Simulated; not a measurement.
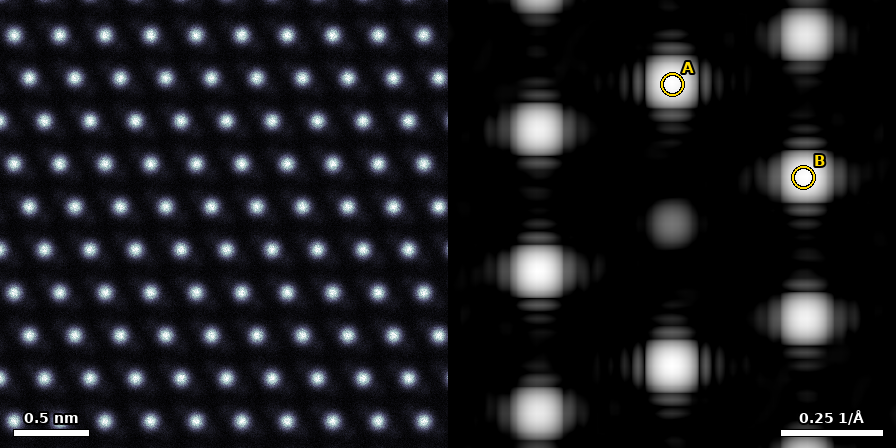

HAADF-like image of ZrO$_{2}$ (Fm-3m, No. 225) along [110]. Simulation: incoherent imaging, intensity Z^1.7 per atom, probe width 0.86 Å, thin sample. The probe carries 25 % of its weight in a tail 2.5 times as wide. Shot noise was added. Structure used: coordinates from a relaxation (final pressure about 20 GPa) with the program, DFT, PAW plane waves, r2scan.

The right panel is the modulus of the image's Fourier transform on a logarithmic scale.

a = 4.976 Å, b = 4.976 Å, c = 4.976 Å, α = 90.00°, β = 90.00°, γ = 90.00°

Index the marked spots and give their plane spacings (the zone axis points at the viewer; indices equivalent by symmetry, or all signs reversed, are as good).

A: (1 -1 -1), d = 2.87 Å; B: (1 -1 1), d = 2.87 Å. A and B enclose 71°, and every spot obeys the zone law hu + kv + lw = 0 for [110].

Run time: the run behind this (3 atoms in its input) took 11 s of wall time on 2 threads of Intel Xeon Platinum 8559C (Emerald Rapids), with a peak memory of 0.49 GiB. The host was shared, and the program was a development build.
